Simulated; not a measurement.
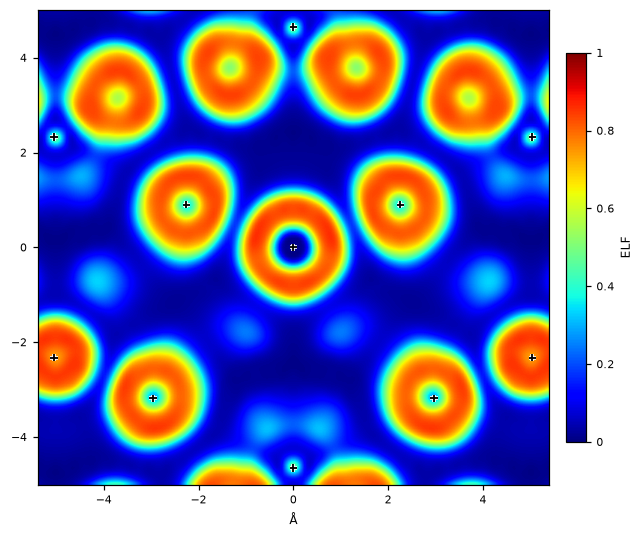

The ELF on a plane through atoms (crosses mark nuclei in the plane).

These are results of DFT PBEsol, scalar-relativistic, plane waves, PAW, not measurements.

Candidates:
A. LaHf5Si6O24 (cell with a defect), a = 6.58 Å, b = 6.58 Å, c = 10.09 Å, α = 109.04°, β = 109.04°, γ = 90.00°. Spin-polarised.
B. Hf5GaSi6O24 (cell charge −1, with a compensating background) (cell with a defect), a = 6.58 Å, b = 6.58 Å, c = 10.09 Å, α = 109.04°, β = 109.04°, γ = 90.00°. 
C. AlN, a = 3.11 Å, b = 3.11 Å, c = 4.98 Å, α = 90.00°, β = 90.00°, γ = 120.00°. Space group P6₃mc; a cell that goes back to a database of computed crystals (as listed there, or changed since), not necessarily the ambient phase.

Question: Which candidate gave the map?

Answer: Candidate A: LaHf5Si6O24 on the (110) plane of the calculation cell, which holds La, Hf, Si and O.

Wall-clock times: PBEsol cell relaxation (4 atoms), 2.8 s; PBEsol relaxation (2 runs, 36 atoms), 16 to 61 s each. They ran on 8 threads of Arm Neoverse V1. Each time covers all that its run computed. The hosts were shared with other jobs. The program was a development build.
